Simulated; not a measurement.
## Two runs on MoSi$_{2}$

System: MoSi$_{2}$ (3 atoms in the cell).
Method of run 1: DFT PBEsol, scalar-relativistic, plane waves, PAW, no spin polarisation.

The structure derives from an entry of the Crystallography Open Database. Text and figures count atoms from 1; the logs count them from 0 in places.

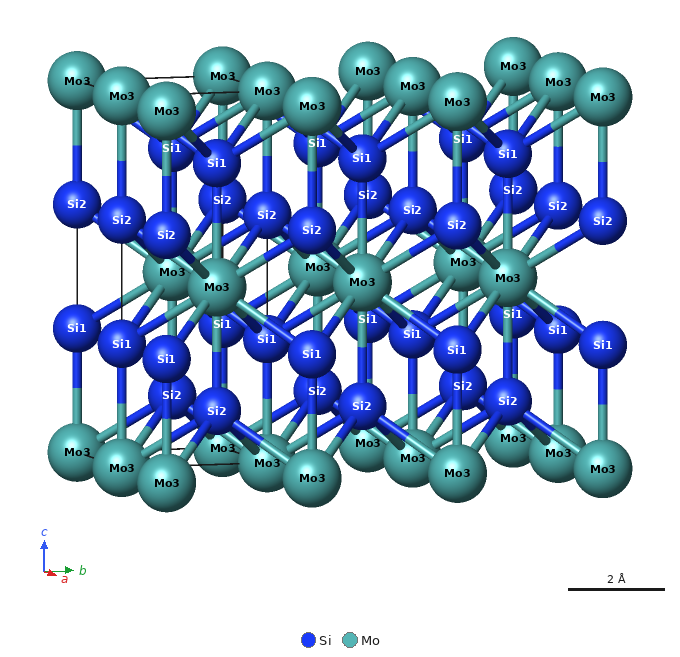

Figure 1. The structure as given in the input (ball-and-stick view of the cell 2 times as large as that of the calculation, set on its symmetry axes, repeated 2 × 3 × 1, seen slightly off an axis; atoms are numbered from 1 in the order of the input).

## Input file, run 1
```yaml
crystal:
  lattice:
    - [-1.6, 1.6, 3.9305]
    - [1.6, -1.6, 3.9305]
    - [1.6, 1.6, -3.9305]
  atoms:
    - { symbol: Si, position: [0.333, 0.333, 0.0] }
    - { symbol: Si, position: [0.667, 0.667, 0.0] }
    - { symbol: Mo, position: [0.0, 0.0, 0.0] }
basis:
  ecutwfc: 420
kpoints:
  mp_grid: { grid: [18, 18, 18] }
hamiltonian:
  xc: pbesol
scf:
  occupations: { method: gaussian, width: 0.1 }
output:
  forces: true
  stress: true
  eigenvalues: true
  populations: true
```

Launched with:
```bash
dft run input.yaml --threads 1 --pin off --max-ram 2560MiB --backend cpu --events-out ev --progress --plain --runs-dir out
```

Hardware: 1 thread of Arm Neoverse V2, 24 GiB of memory available, shared host.

## Output, shortened to warnings, some set-up lines, iterations and results (run 1)
```
Basis set: ecut = 420 eV, 769 PW (Γ), FFT grids on a1+a3, a2+a3, a3, exchange–correlation on 48×48×64 points (8 copies of the dense FFT grid, shifted against one another)
Symmetry: 16 space group operations
k-points: 480 of 5832
Initial density: superposition of atomic densities (neutral atoms: chi_scale 0, normalization atom), corrected by the library's trained network
[...]
SCF iter   1: F=—  HF=-6142.259877 eV  |F-HF|=—  |Δ(HF+E_count)|=         —  Δρ=5.47e-3  dr2=8.73e-3  ethr=1.77e-3  ⟨swp⟩=5.1  Hψ=40987  notcnv=0
SCF iter   2: F=—  HF=-6142.258198 eV  |F-HF|=—  |Δ(HF+E_count)|=   1.68e-3  Δρ=2.75e-3  dr2=2.09e-3  ethr=3.97e-5  ⟨swp⟩=1.2  Hψ=11280  notcnv=0
SCF iter   3: F=—  HF=-6142.257698 eV  |F-HF|=—  |Δ(HF+E_count)|=   5.00e-4  Δρ=6.43e-4  dr2=1.97e-4  ethr=9.50e-6  ⟨swp⟩=2.1  Hψ=12063  notcnv=0
SCF iter   4: F=—  HF=-6142.257649 eV  |F-HF|=—  |Δ(HF+E_count)|=   4.90e-5  Δρ=1.34e-4  dr2=6.66e-6  ethr=8.95e-7  ⟨swp⟩=2.5  Hψ=10666  notcnv=0
SCF iter   5: F=—  HF=-6142.257646 eV  |F-HF|=—  |Δ(HF+E_count)|=   3.15e-6  Δρ=2.22e-5  dr2=1.99e-7  ethr=3.03e-8  ⟨swp⟩=2.0  Hψ=10042  notcnv=0
SCF iter   6: F=-6142.257646 eV  HF=-6142.257646 eV  |F-HF|=1.69e-9  |Δ(HF+E_count)|=   2.95e-8  Δρ=3.30e-6  dr2=3.52e-9  ethr=4.55e-10  ⟨swp⟩=4.9  Hψ=30077  notcnv=0
SCF 1 converged in 6 iterations: F = -6142.257646 eV  dr2 = 3.52e-9
SCF converged after 6 iterations
Free energy (F): -6142.257646 eV
Harris-Foulkes:  -6142.257646 eV  (|F-HF|=1.69e-9)
Internal energy: -6142.256535 eV  (E = F + TS)
E sigma→0 (E₀):  -6142.257090 eV
Entropy (-TS):   -0.001111 eV (-0.370 meV/atom)
Fermi energy:    15.886139 eV
--- Per-component energies (eV) ---
  E_band       = -48.160598
  E_kinetic    = 531.053848
  E_local      = -1149.749601  (includes V_loc(G=0)·N_el)
  E_nonlocal   = 194.666258
  E_hartree    = 427.267046
  E_xc         = -296.587556
  E_vxc        = -328.533940  (∫ρ·V_xc dr)
  E_paw        = -4141.656869  (= ΣΔE_a)
  E_vpaw       = -150.129562  (= ΣTr[D̂ρ^β])
  E_aug_tail   = 0.000037  (compensation charges beyond the density's cutoff)
  E_ewald      = -1707.522119
  E_core_change = 0.272421  (= ΣΔE_core)
  E_smearing   = -0.001111  (= −TS)
  E_closure    = -0.000000  (closes the sum)
  Σ components = -6142.257646   (vs F -6142.257646, Δ=0.00e0)
--- Forces (eV/Å), atoms counted from 1 ---
  atom   1  Si     0.00000000    -0.00000000     0.33186349
  atom   2  Si    -0.00000000    -0.00000000    -0.33186349
  atom   3  Mo     0.00000000     0.00000000     0.00000000
  max |Σ_I F_I| component: 5.55e-17 eV/Å
--- Stress (GPa, compression-positive) ---
       -2.300420       0.000000       0.000000
        0.000000      -2.300420       0.000000
        0.000000       0.000000      -3.621539
  P = ⅓ Tr σ = -2.7408 GPa (-27.408 kbar)
--- Löwdin populations: 3 sites ---
  site symbol       q [e]
     0     Si      3.8563
     1     Si      3.8563
     2     Mo     14.0772
  spilling = 0.009556 (of n_electrons = 22.000000)
```

The input of run 2 differs as follows (lines with − go, lines with + come):
```diff
-  mp_grid: { grid: [18, 18, 18] }
+  mp_grid: { grid: [8, 8, 8] }
-  populations: true
```

Predict how the results change.

The free energy of run 2 is 0.5 meV per atom lower, which measures how much it depends on this numerical setting. The largest force goes from 0.332 to 0.367 eV/Å. The number of SCF iterations is the same. The irreducible k-points go from 480 to 59. On the same kind of shared host run 2 took about 0.12 times as long.

## Output, shortened to warnings, some set-up lines, iterations and results (run 2)
```
Basis set: ecut = 420 eV, 769 PW (Γ), FFT grids on a1+a3, a2+a3, a3, exchange–correlation on 48×48×64 points (8 copies of the dense FFT grid, shifted against one another)
Symmetry: 16 space group operations
k-points: 59 of 512
Initial density: superposition of atomic densities (neutral atoms: chi_scale 0, normalization atom), corrected by the library's trained network
[...]
SCF iter   1: F=—  HF=-6142.260706 eV  |F-HF|=—  |Δ(HF+E_count)|=         —  Δρ=4.93e-3  dr2=6.76e-3  ethr=1.77e-3  ⟨swp⟩=5.0  Hψ=4958  notcnv=0
SCF iter   2: F=—  HF=-6142.259141 eV  |F-HF|=—  |Δ(HF+E_count)|=   1.56e-3  Δρ=1.95e-3  dr2=4.53e-4  ethr=3.07e-5  ⟨swp⟩=2.3  Hψ=1957  notcnv=0
SCF iter   3: F=—  HF=-6142.259150 eV  |F-HF|=—  |Δ(HF+E_count)|=   8.25e-6  Δρ=6.55e-4  dr2=4.43e-5  ethr=2.06e-6  ⟨swp⟩=2.0  Hψ=1191  notcnv=0
SCF iter   4: F=—  HF=-6142.259158 eV  |F-HF|=—  |Δ(HF+E_count)|=   8.83e-6  Δρ=9.96e-5  dr2=1.20e-6  ethr=2.01e-7  ⟨swp⟩=2.0  Hψ=1251  notcnv=0
SCF iter   5: F=-6142.259159 eV  HF=-6142.259159 eV  |F-HF|=3.54e-9  |Δ(HF+E_count)|=   3.57e-7  Δρ=1.09e-5  dr2=2.32e-8  ethr=5.44e-9  ⟨swp⟩=2.5  Hψ=1528  notcnv=0
SCF iter   6: F=-6142.259159 eV  HF=-6142.259159 eV  |F-HF|=1.40e-10  |Δ(HF+E_count)|=   4.16e-9  Δρ=2.39e-6  dr2=6.20e-10  ethr=1.05e-10  ⟨swp⟩=2.2  Hψ=2879  notcnv=0
SCF 1 converged in 6 iterations: F = -6142.259159 eV  dr2 = 6.20e-10
SCF converged after 6 iterations
Free energy (F): -6142.259159 eV
Harris-Foulkes:  -6142.259159 eV  (|F-HF|=1.40e-10)
Internal energy: -6142.258243 eV  (E = F + TS)
E sigma→0 (E₀):  -6142.258701 eV
Entropy (-TS):   -0.000916 eV (-0.305 meV/atom)
Fermi energy:    15.804170 eV
--- Per-component energies (eV) ---
  E_band       = -48.097572
  E_kinetic    = 531.070668
  E_local      = -1149.830681  (includes V_loc(G=0)·N_el)
  E_nonlocal   = 194.668057
  E_hartree    = 427.333001
  E_xc         = -296.590235
  E_vxc        = -328.537672  (∫ρ·V_xc dr)
  E_paw        = -4141.659392  (= ΣΔE_a)
  E_vpaw       = -150.133832  (= ΣTr[D̂ρ^β])
  E_aug_tail   = 0.000037  (compensation charges beyond the density's cutoff)
  E_ewald      = -1707.522119
  E_core_change = 0.272421  (= ΣΔE_core)
  E_smearing   = -0.000916  (= −TS)
  E_closure    = 0.000000  (closes the sum)
  Σ components = -6142.259159   (vs F -6142.259159, Δ=0.00e0)
--- Forces (eV/Å), atoms counted from 1 ---
  atom   1  Si     0.00000000    -0.00000000     0.36678041
  atom   2  Si    -0.00000000    -0.00000000    -0.36678041
  atom   3  Mo     0.00000000     0.00000000    -0.00000000
  max |Σ_I F_I| component: 1.39e-17 eV/Å
--- Stress (GPa, compression-positive) ---
       -2.196470       0.000000       0.000000
        0.000000      -2.196470       0.000000
       -0.000000       0.000000      -3.860647
  P = ⅓ Tr σ = -2.7512 GPa (-27.512 kbar)
```

## The two runs side by side

```tsv
quantity	run 1	run 2
outcome	converged	converged
free energy per atom (eV)	−2047.4192	−2047.4197
gap on the mesh (eV)	0.00	0.00
pressure (GPa)	−2.74	−2.75
largest force (eV/Å)	0.332	0.367
SCF iterations	6	6
irreducible k-points	480	59
plane waves at Γ	769	769
wall time (shared host)	17 s	2.1 s
```
